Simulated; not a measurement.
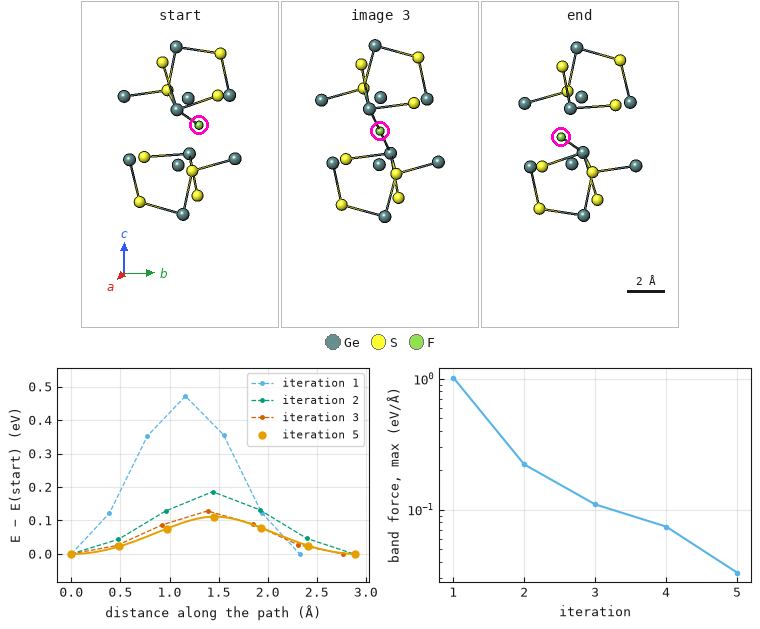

NEB run on a defect cell of composition Ge₈S₈F (cell charge −1) (17 atoms in the cell). Images are numbered from 0 (start) to 6 (end). The plot follows the band through its iterations. Style: ball-and-stick. Shown: the atoms within 4.7 Å of the middle of the path, from a free direction. The moving atom is ringed, with any periodic copies. Bonds to atoms that aren't drawn are left out.

These are results of DFT PBE, scalar-relativistic, plane waves, PAW, not measurements. Set-up: plane-wave cutoff 420 eV; k-point mesh 3 × 3 × 2; Gaussian smearing 0.02 eV; 5 movable images; climbing image.

Question: How did the profile develop, and is the result final?

Answer: The run is converged, with reservations. The band converged in 5 iterations. The largest component of the band force went from 1 to 0.033 eV/Å. The climbing image converged on the top of the path. Its curvatures weren't checked. The first iteration put the highest image at 0.472 eV. The barrier is about 0.112 eV in both directions, with image 3 at the top; the ends have the same energy.

Limits of the set-up: the periodic images lie only 5.8 Å apart, so the values are limited by the cell's size; the cell is charged, on a uniform background, and energies carry no finite-size correction.

Cost: 5.5 min on 4 threads of Arm Neoverse V2, with other jobs on the host, peak memory 2.3 GiB.
